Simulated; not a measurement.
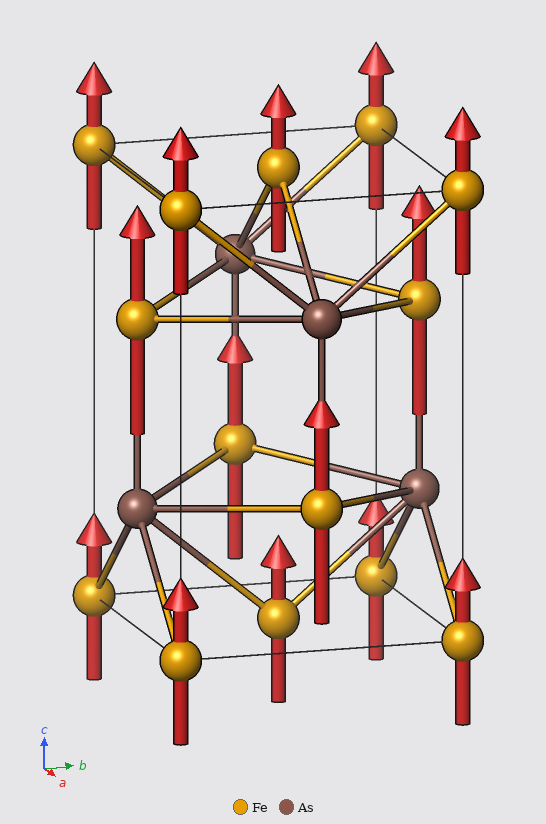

Ball-and-stick drawing of the structure, looking slightly off an axis. The simulation cell is outlined; an atom on or near a face, edge or corner is repeated at each equivalent position. Arrows are the site magnetic moments above 0.25 μB (those induced on non-metal atoms are left out); longer means larger, in their computed directions (spin part only); red points roughly along the largest moment (counted as +), blue roughly against it and purple across it.

This is the state reached for Fe2As. Run with DFT PBE, spin-orbit coupling, plane waves, PAW and these settings: plane-wave cutoff 420 eV, k-grid 8×8×6, Gaussian smearing of 0.05 eV, spinor wavefunctions.

**How are the moments ordered?**

Ferromagnetic (within this cell). Site moments: 4 Fe +0.8 to +2.4 μB. The net spin moment of the whole cell is 6.5 μB.

The structure was taken from a structure as deposited in the Crystallography Open Database. Earlier steps of the study, as a rule a relaxation of our own, may have changed the cell and positions, so they can lie some per cent off the listed ones. A calculation with the program used it as input.

The run behind this (6 atoms in its input, 3 SCF iterations) took 6 min of wall time on 4 threads of Arm Neoverse V2, with a peak memory of 2.5 GiB. Command: `dft run input.yaml --threads 4 --pin off --max-ram 7168MiB --backend cpu --events-out ev --progress --plain --runs-dir out`. The host was shared, and the program was a development build.
